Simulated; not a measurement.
# Calculations on CaPb$_{3}$

**1. Relaxation**

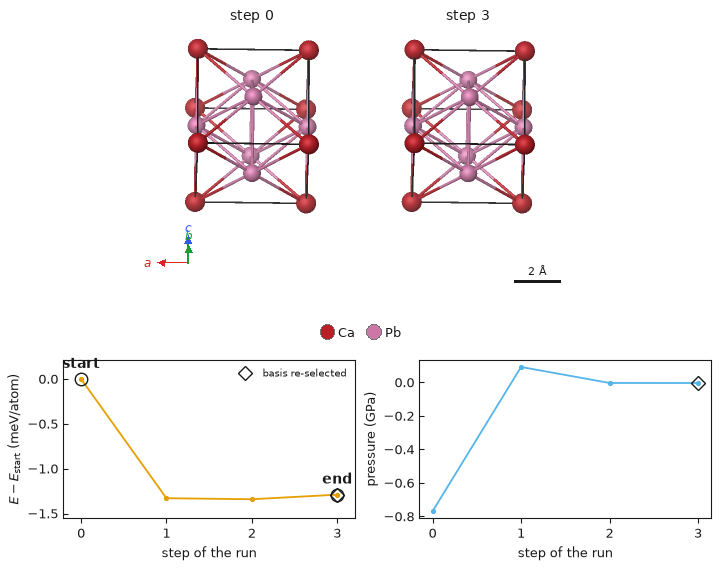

First and last geometry of a relaxation of solid CaPb3 (set up in Pm-3m), with the history of the run. Style: ball-and-stick. Shown: the cell of the calculation, from a free direction.

Computed with DFT PBEsol, scalar-relativistic, plane waves, PAW.

The input:
```yaml
crystal:
  lattice:
    - [4.891, 0.0, 0.0]
    - [0.0, 4.891, 0.0]
    - [0.0, 0.0, 4.891]
  atoms:
    - { symbol: Ca, position: [0.0, 0.0, 0.0] }
    - { symbol: Pb, position: [0.0, 0.5, 0.5] }
    - { symbol: Pb, position: [0.5, 0.0, 0.5] }
    - { symbol: Pb, position: [0.5, 0.5, 0.0] }
basis:
  ecutwfc: 420
kpoints:
  mp_grid: { grid: [10, 10, 10] }
hamiltonian:
  xc: pbesol
scf:
  occupations: { method: gaussian, width: 0.1 }
output:
  forces: true
  stress: true
  eigenvalues: true
  write_density: true
  write_potential: true
  elf: true
  volumetric_format: npy
relax:
  adjacent_minimum: "off"
  f_tol: 0.005
  max_steps: 80
  cell: { stress_tol: 0.05 }
```

Launched with:
```bash
dft run input.yaml --threads 1 --pin off --max-ram 2560MiB --backend cpu --events-out ev --progress --plain --runs-dir out
```

**Did the run converge, and what did it change?**

It converged. Over 2 accepted moves (3 points after the start) the energy falls by 1.3 meV per atom. All forces vanish by symmetry, so only the cell relaxes. Pressure: −0.77 GPa at the start and 0.00 GPa at the end. At 1 point the geometry stayed and the basis and grid were re-selected for the new cell (energy shift of 0.1 meV per atom at most each time). No atom moves by more than 0.005 Å relative to the cell. The volume changes by −1.8 %, with a = b = c 4.891 → 4.862 Å (−0.6 %). Near-neighbour distances that change, for instance: Ca1–Pb2 3.458 → 3.438 Å, Pb2–Pb3 3.458 → 3.438 Å. The space group stays Pm-3m (No. 221).

```tsv
step	E − E(0), meV/atom	pressure, GPa	volume, Å³/atom	note
0	0.00	-0.77	29.250	
1	-1.33	0.09	28.663	
2	-1.34	0.00	28.724	
3	-1.29	0.00	28.724	same geometry, new basis
```

**2. Relaxation**

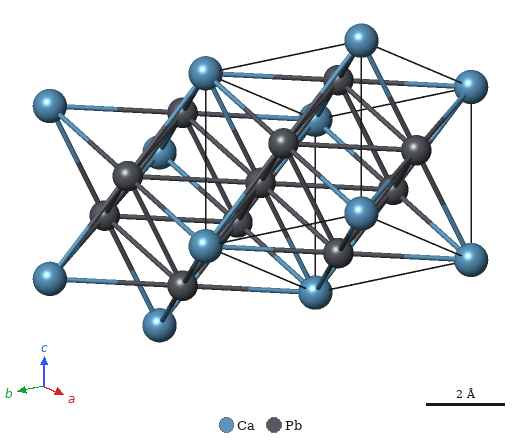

Starting structure of solid CaPb3 (set up in P4/mmm). A ball-and-stick model of the cell of the calculation, repeated 1 × 2 × 1 with one cell outlined, seen from a free direction.

Case: uniaxial strain along c of -4.0 %; a, b and atoms relaxed.

Level of theory: DFT PBEsol, scalar-relativistic, plane waves, PAW.

Input
```yaml
crystal:
  lattice:
    - [4.9101165437, 0.0, 0.0]
    - [0.0, 4.9101165437, 0.0]
    - [0.0, 0.0, 4.6670414673]
  atoms:
    - { symbol: Ca, position: [0.0, 0.0, 0.0] }
    - { symbol: Pb, position: [0.0, 0.5, 0.5] }
    - { symbol: Pb, position: [0.5, 0.0, 0.5] }
    - { symbol: Pb, position: [0.5, 0.5, 0.0] }
basis:
  ecutwfc: 420
kpoints:
  mp_grid: { grid: [12, 12, 12] }
hamiltonian:
  xc: pbesol
scf:
  occupations: { method: gaussian, width: 0.1 }
output:
  forces: true
  stress: true
  eigenvalues: true
relax:
  adjacent_minimum: "off"
  f_tol: 0.008
  max_steps: 40
  cell: { stress_tol: 0.015, fix: [c, angles] }
```

Launched with:
```bash
dft run input.yaml --threads 1 --pin off --max-ram 2560MiB --backend cpu --events-out ev --progress --plain --runs-dir out
```

> Where does the relaxation end?

No atom moves by more than 0.005 Å relative to the cell. The drawn cell changes as follows: a = b 4.910 → 4.934 Å (+0.5 %), c unchanged at 4.667 Å; the volume changes by +1.0 %. Some distances before and after: Ca1–Pb4 3.472 → 3.489 Å, Pb2–Pb3 3.472 → 3.489 Å, Ca1–Pb2 3.387 → 3.396 Å, Pb2–Pb4 3.387 → 3.396 Å. Over 1 accepted move (2 points after the start) the energy falls by 0.4 meV per atom. All forces vanish by symmetry, so only the cell relaxes. Pressure: 1.02 GPa at the start and 0.57 GPa at the end. At 1 point the geometry stayed and the basis and grid were re-selected for the new cell (energy shift of less than 0.05 meV per atom at most each time). Cost: 2.3 min on 1 thread of Arm Neoverse V1 (shared host), peak memory 0.74 GiB.

**3. Series**

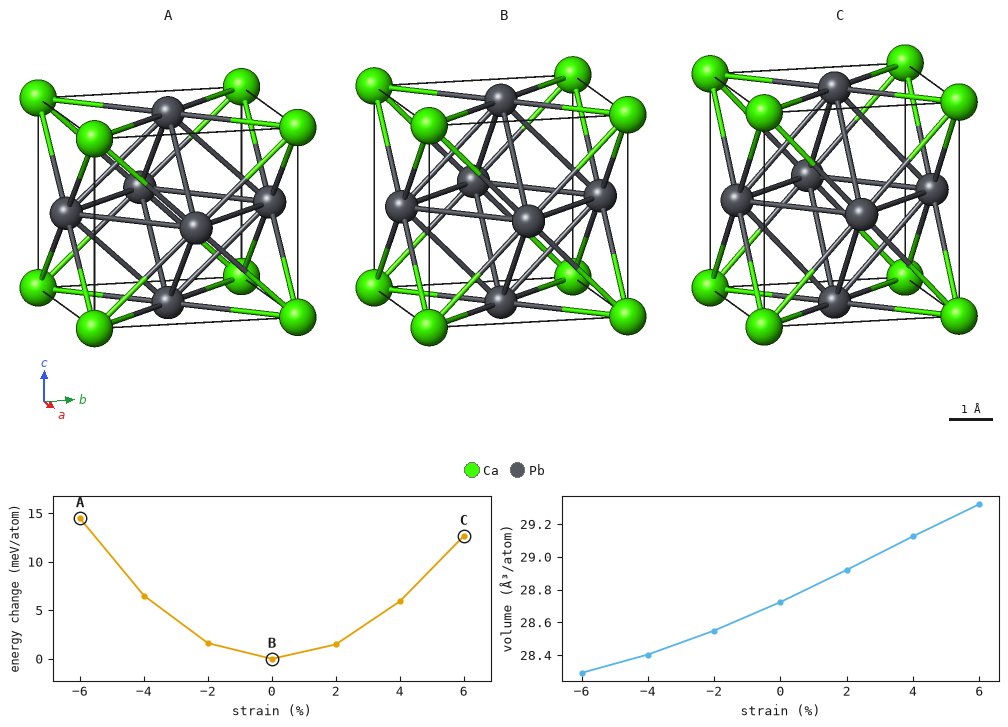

Members of a series of calculations on crystalline CaPb3 (set up in Pm-3m), marked on the first curve. The picture is a ball-and-stick view of the cell of the calculation, seen slightly off an axis.

These are results of an electronic-structure code, DFT PBEsol, scalar-relativistic, plane waves, PAW, not measurements. Set-up: plane-wave cutoff 420 eV; k-point mesh 12 × 12 × 12; occupations gaussian; smearing width 0.1 eV; no spin polarisation.

Q: Which kind of strain is it, and how does the structure respond?

A: Uniaxial strain along c; a, b and atoms relaxed. A (strain −6.0 %): energy change 14.5 meV/atom, volume 28.29 Å³ per atom. B (strain 0.0 %): energy change 0.0 meV/atom, volume 28.72 Å³ per atom. C (strain 6.0 %): energy change 12.7 meV/atom, volume 29.32 Å³ per atom. The rest compares A with C. The volume changes by +3.6 %, with a = b 4.976 → 4.771 Å (−4.1 %), c 4.570 → 5.153 Å (+12.8 %). Among the bonded contacts that change: Ca–Pb 3.519 → 3.373 Å, Pb–Pb 3.519 → 3.373 Å, Pb–Pb 3.378 → 3.511 Å.
